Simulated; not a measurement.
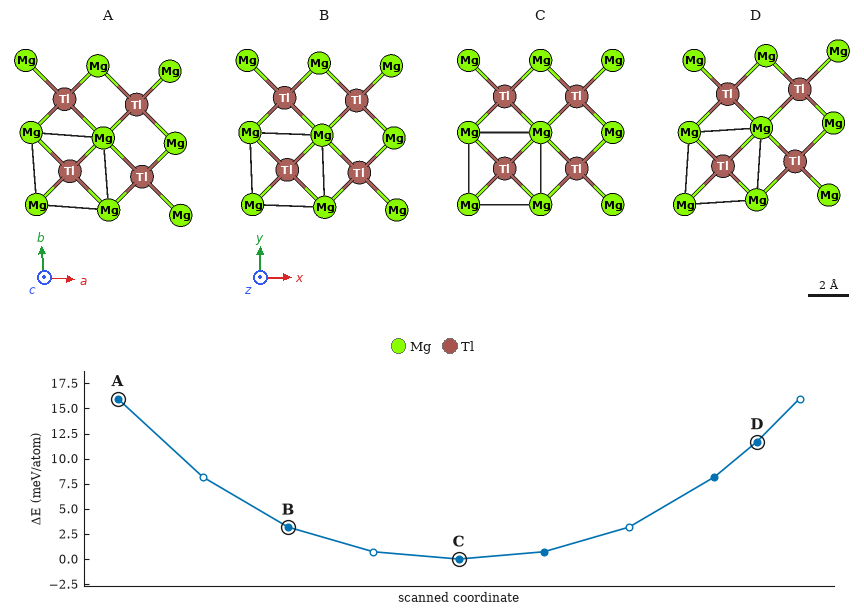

A scan of a crystal of MgTl (Pm-3m) along one coordinate. x, y and z are the Cartesian axes of the input. Hollow markers are points alike by symmetry, not computed again. A ball-and-stick model of the cell of the calculation, repeated 2 × 2 × 1 with one cell outlined, seen along the c axis.

Theory: DFT PBEsol, scalar-relativistic, plane waves, PAW. Settings: plane-wave cutoff 420 eV; k-point mesh 14 × 14 × 14; occupations gaussian; smearing width 0.15 eV; no spin polarisation. Energies (free energies at the smearing named) are counted from the cell as listed in its source, which wasn't relaxed.

Question: What is being scanned?

Answer: The cell is strained in shear in the xy plane, with the atoms kept at their fractional coordinates. In the frames the strain is −0.15 (A), −0.075 (B), 0.00 (C), 0.1312 (D). The lowest computed point lies at the strain 0.00 (0.0 meV/atom). At the ends of the scan the energy is 16.0 meV/atom (−0.15) and 16.0 meV/atom (0.15). The unrelaxed reference is under a pressure of −0.6 GPa. The distortion takes the space group from Pm-3m to Cmmm. At the strain −0.15 the cell of the drawing goes a 3.635 → 3.645 Å, b 3.635 → 3.645 Å, γ 90.0° → 98.6°.

Timing: 6 of the runs behind this (PBEsol single point; inputs of 2 atoms) took 4.9 to 20 s of wall time each (median 19 s), on one thread of Arm Neoverse V1 (where recorded). Launch command of the longest: `dft run input.yaml --threads 1 --pin off --max-ram 1228MiB --backend cpu --events-out ev --progress --plain --runs-dir out`. Some hosts were shared with other jobs. The program was a development build.
